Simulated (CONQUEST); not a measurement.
**Geometry relaxation of GeSe (part 1 of 2)**

System: GeSe (P1, 4 atoms in the cell).
Method: Kohn-Sham DFT of a periodic cell, PBE with D2, PseudoDojo NC PBE, no spin polarisation (CONQUEST 1.3).

The structure derives from a Materials Project entry. It belongs to a series of runs on one base structure; here: atoms moved at random by about 0.15 A.

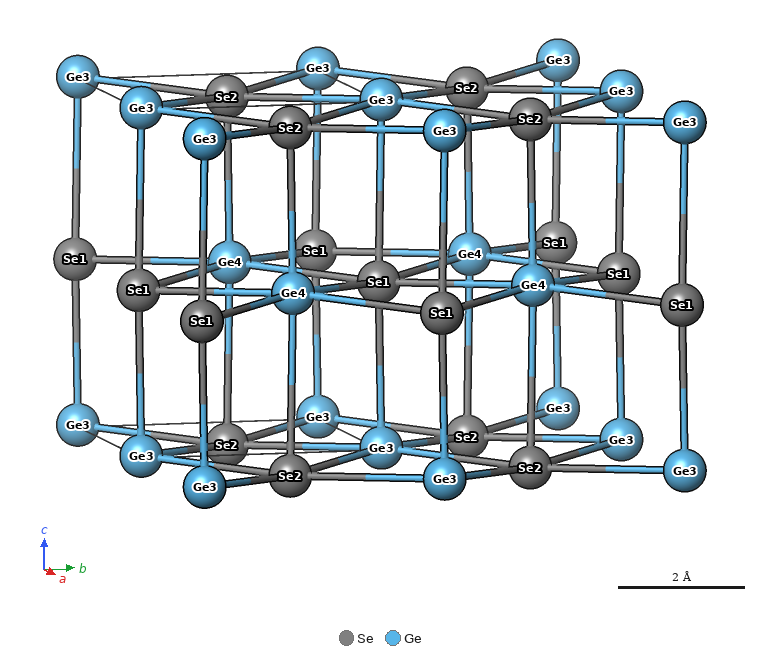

Fig. 1: The input geometry (ball-and-stick view of the cell of the calculation, repeated 2 × 2 × 1, seen slightly off an axis; atoms are numbered from 1 in the order of the input).

Input
```
IO.Title GeSe
IO.Coordinates coords.dat
IO.FractionalAtomicCoords T
IO.Iprint 2
IO.Iprint_init 1
General.NumberOfSpecies 2
General.PseudopotentialType hamann
General.DFT_D2 T
AtomMove.TypeOfRun cg
AtomMove.FullStress T
Grid.GridCutoff 100
DM.SolutionMethod diagon
Diag.MPMesh T
Diag.GammaCentred T
Diag.MPMeshX 4
Diag.MPMeshY 4
Diag.MPMeshZ 3
Diag.kT 0.00183747
minE.SCTolerance 1e-6
SC.MaxIters 100
IO.AtomChargeOutput T
AtomMove.NumSteps 30
AtomMove.WriteExtXYZ T
AtomMove.OutputFreq 1
AtomMove.WriteXSF F
AtomMove.MaxForceTol 1e-3
AtomMove.CGLineMin safe
IO.DumpChargeDensity T
IO.DumpTotPot T
%block ChemicalSpeciesLabel
1 78.960 Se
2 72.610 Ge
%endblock
```

Run on 1 thread of Intel Xeon (Granite Rapids), 64 GiB of memory available, shared host.

Run as:
```bash
Conquest
```

What the program printed
```
Simulation cell dimensions:     7.5055 a0 x     7.5055 a0 x    10.6144 a0

      Atomic coordinates (a0)
         Atom         X         Y         Z  Species
            1    0.1027    7.3967    5.1346        1
            2    3.8554    3.6439   10.4418        1
            3    0.0125    0.0004    0.0693        2
            4    3.7653    3.7531    5.3765        2

         Monkhorst-Pack mesh:   4 x   4 x   3 gamma-centred
        This calculation includes non-local pseudopotentials,
         with a maximum core radius of      7.09479220

    Job title: GeSe
    Job to be run: CG atomic relaxation

    Ground state search:
      Support functions represented with PAO basis
      1:1 PAO to SF mapping
      Non-spin-polarised electrons
      Solving for the K matrix using diagonalisation
      Using Fermi-Dirac smearing

    Integration grid size:     36 x   36 x   48

    Integration grid spacing:  0.208 a0 x 0.208 a0 x 0.221 a0

    Number of species:  2
    --------------------------------------------------------
    |   #  mass (au)  Charge (e)  SF Rad (a0)  NSF  Label  |
    --------------------------------------------------------
    |   1     78.960      16.000        6.634   14  Se     |
    |   2     72.610      14.000        7.519   14  Ge     |
    --------------------------------------------------------
          SCF tolerance:                 0.00000100
          SCF iterations:               100

    The functional used will be GGA PBE96

           radial cut-off to be used is taken to be max PAO cut-off radius for this species:    6.366323

           greatest ang. mom. for making density from PAOs:  2

           radial cut-off to be used is taken to be max PAO cut-off radius for this species:    7.094792

           greatest ang. mom. for making density from PAOs:  2
    Minimum blocs/proc is      972. Maximum blocs/proc is      972
    set_atom_dens: In set_atomic_density, electrons :      60.000000000000
 matrix_size & matrix_size_padH =           56          56

    Screened ion int: energy:    -325.487846502574 Ha

    cg_run: starting relaxation with safemin line minimisation
    cg_run: Tolerance:   0.0010 Ha/a0 Maximum steps:   30
      PulayMixSC: Starting Pulay mixing, A_up =  0.500 A_dn =  0.500
      PulayMixSC: Spin non-polarised calculation.
          Harris-Foulkes Energy            :      -421.138262126613029 Ha
      PulayMixSC: Pulay iteration     1 residual:              0.10388E-02
          Harris-Foulkes Energy            :      -421.126818289367122 Ha
      PulayMixSC: Pulay iteration     2 residual:              0.39606E-03
          Harris-Foulkes Energy            :      -421.125612988809905 Ha
      PulayMixSC: Pulay iteration     3 residual:              0.13739E-03
          Harris-Foulkes Energy            :      -421.125466458565938 Ha
      PulayMixSC: Pulay iteration     4 residual:              0.26063E-04
          Harris-Foulkes Energy            :      -421.125466620127156 Ha
      PulayMixSC: Pulay iteration     5 residual:              0.37674E-05
          Harris-Foulkes Energy            :      -421.125466593585543 Ha
      PulayMixSC: Pulay iteration     6 residual:              0.65234E-06
      PulayMixSC: Reached SCF tolerance of  0.65234E-06 after      6 iterations
      | Number of electrons      =        60.000059
      |* Harris-Foulkes energy   =      -421.125466593585543 Ha
      |* DFT total energy        =      -421.125466590399867 Ha

      force: Forces on atoms (Ha/a0)
      force:  Atom   X              Y              Z
      force:     1  -0.0005084149   0.0007198990   0.0033008004
      force:     2  -0.0005084149   0.0007198990   0.0033008004
      force:     3   0.0000361658  -0.0005870644  -0.0043225437
      force:     4   0.0000361658  -0.0005870644  -0.0043225437

      force: Maximum force :        0.00432254(Ha/a0) on atom         3 in z direction
      force: Force Residual:        0.00391806 Ha/a0
      force: Total stress:         -2.63279590     0.16371518     0.15113018 GPa
                             0.16371518    -2.63596856    -0.19900768
                             0.15113018    -0.19900768    -0.44740074
      force: Average pressure:      1.90538840 GPa

      get_E_and_F: Change in energy during last step of electronic optimisation:  0.26542E-07

    GeomOpt - Iter:    0 MaxF:   0.00432254 Ha/a0 E:    -421.12546659 Ha dE:     0.00000000 Ha

    cg_run: gamma =   0.00000000

      safemin: seeking bracketing triplet of points

      PulayMixSC: Starting Pulay mixing, A_up =  0.500 A_dn =  0.500
      PulayMixSC: Spin non-polarised calculation.
          Harris-Foulkes Energy            :      -421.125508928334284 Ha
      PulayMixSC: Pulay iteration     1 residual:              0.60896E-05
          Harris-Foulkes Energy            :      -421.125508638073256 Ha
      PulayMixSC: Pulay iteration     2 residual:              0.17099E-05
          Harris-Foulkes Energy            :      -421.125508629809701 Ha
      PulayMixSC: Pulay iteration     3 residual:              0.52699E-06
      PulayMixSC: Reached SCF tolerance of  0.52699E-06 after      3 iterations
      | Number of electrons      =        60.000049
      |* Harris-Foulkes energy   =      -421.125508629809701 Ha
      |* DFT total energy        =      -421.125508628718364 Ha
      get_E_and_F: Change in energy during last step of electronic optimisation:  0.82636E-08
      PulayMixSC: Starting Pulay mixing, A_up =  0.500 A_dn =  0.500
      PulayMixSC: Spin non-polarised calculation.
          Harris-Foulkes Energy            :      -421.125549670933140 Ha
      PulayMixSC: Pulay iteration     1 residual:              0.59831E-05
          Harris-Foulkes Energy            :      -421.125549393886274 Ha
      PulayMixSC: Pulay iteration     2 residual:              0.16914E-05
          Harris-Foulkes Energy            :      -421.125549386442174 Ha
      PulayMixSC: Pulay iteration     3 residual:              0.48336E-06
      PulayMixSC: Reached SCF tolerance of  0.48336E-06 after      3 iterations
      | Number of electrons      =        60.000051
      |* Harris-Foulkes energy   =      -421.125549386442174 Ha
      |* DFT total energy        =      -421.125549385830936 Ha
      get_E_and_F: Change in energy during last step of electronic optimisation:  0.74441E-08
      PulayMixSC: Starting Pulay mixing, A_up =  0.500 A_dn =  0.500
      PulayMixSC: Spin non-polarised calculation.
          Harris-Foulkes Energy            :      -421.125625036110534 Ha
      PulayMixSC: Pulay iteration     1 residual:              0.12039E-04
          Harris-Foulkes Energy            :      -421.125623919628595 Ha
      PulayMixSC: Pulay iteration     2 residual:              0.34138E-05
          Harris-Foulkes Energy            :      -421.125623888936900 Ha
      PulayMixSC: Pulay iteration     3 residual:              0.98598E-06
      PulayMixSC: Reached SCF tolerance of  0.98598E-06 after      3 iterations
      | Number of electrons      =        60.000053
      |* Harris-Foulkes energy   =      -421.125623888936900 Ha
      |* DFT total energy        =      -421.125623886084497 Ha
      get_E_and_F: Change in energy during last step of electronic optimisation:  0.30692E-07
      PulayMixSC: Starting Pulay mixing, A_up =  0.500 A_dn =  0.500
      PulayMixSC: Spin non-polarised calculation.
          Harris-Foulkes Energy            :      -421.125763639842887 Ha
      PulayMixSC: Pulay iteration     1 residual:              0.24179E-04
          Harris-Foulkes Energy            :      -421.125759181228489 Ha
      PulayMixSC: Pulay iteration     2 residual:              0.68966E-05
          Harris-Foulkes Energy            :      -421.125759058460403 Ha
      PulayMixSC: Pulay iteration     3 residual:              0.19683E-05
          Harris-Foulkes Energy            :      -421.125759052525780 Ha
      PulayMixSC: Pulay iteration     4 residual:              0.39933E-06
      PulayMixSC: Reached SCF tolerance of  0.39933E-06 after      4 iterations
      | Number of electrons      =        60.000069
      |* Harris-Foulkes energy   =      -421.125759052525780 Ha
      |* DFT total energy        =      -421.125759051180694 Ha
      get_E_and_F: Change in energy during last step of electronic optimisation:  0.59346E-08
      PulayMixSC: Starting Pulay mixing, A_up =  0.500 A_dn =  0.500
      PulayMixSC: Spin non-polarised calculation.
          Harris-Foulkes Energy            :      -421.125986964560525 Ha
      PulayMixSC: Pulay iteration     1 residual:              0.48822E-04
          Harris-Foulkes Energy            :      -421.125969143147415 Ha
      PulayMixSC: Pulay iteration     2 residual:              0.14093E-04
          Harris-Foulkes Energy            :      -421.125968645951161 Ha
      PulayMixSC: Pulay iteration     3 residual:              0.39910E-05
          Harris-Foulkes Energy            :      -421.125968621853303 Ha
      PulayMixSC: Pulay iteration     4 residual:              0.78862E-06
      PulayMixSC: Reached SCF tolerance of  0.78862E-06 after      4 iterations
      | Number of electrons      =        60.000077
      |* Harris-Foulkes energy   =      -421.125968621853303 Ha
      |* DFT total energy        =      -421.125968616443913 Ha
      get_E_and_F: Change in energy during last step of electronic optimisation:  0.24098E-07
      PulayMixSC: Starting Pulay mixing, A_up =  0.500 A_dn =  0.500
      PulayMixSC: Spin non-polarised calculation.
          Harris-Foulkes Energy            :      -421.126280127112977 Ha
      PulayMixSC: Pulay iteration     1 residual:              0.98889E-04
          Harris-Foulkes Energy            :      -421.126209191789997 Ha
      PulayMixSC: Pulay iteration     2 residual:              0.29064E-04
          Harris-Foulkes Energy            :      -421.126207211548433 Ha
      PulayMixSC: Pulay iteration     3 residual:              0.79355E-05
          Harris-Foulkes Energy            :      -421.126207128958583 Ha
      PulayMixSC: Pulay iteration     4 residual:              0.11789E-05
          Harris-Foulkes Energy            :      -421.126207122608434 Ha
      PulayMixSC: Pulay iteration     5 residual:              0.25780E-06
      PulayMixSC: Reached SCF tolerance of  0.25780E-06 after      5 iterations
      | Number of electrons      =        60.000077
      |* Harris-Foulkes energy   =      -421.126207122608434 Ha
      |* DFT total energy        =      -421.126207122119126 Ha
      get_E_and_F: Change in energy during last step of electronic optimisation:  0.63501E-08
      PulayMixSC: Starting Pulay mixing, A_up =  0.500 A_dn =  0.500
      PulayMixSC: Spin non-polarised calculation.
```
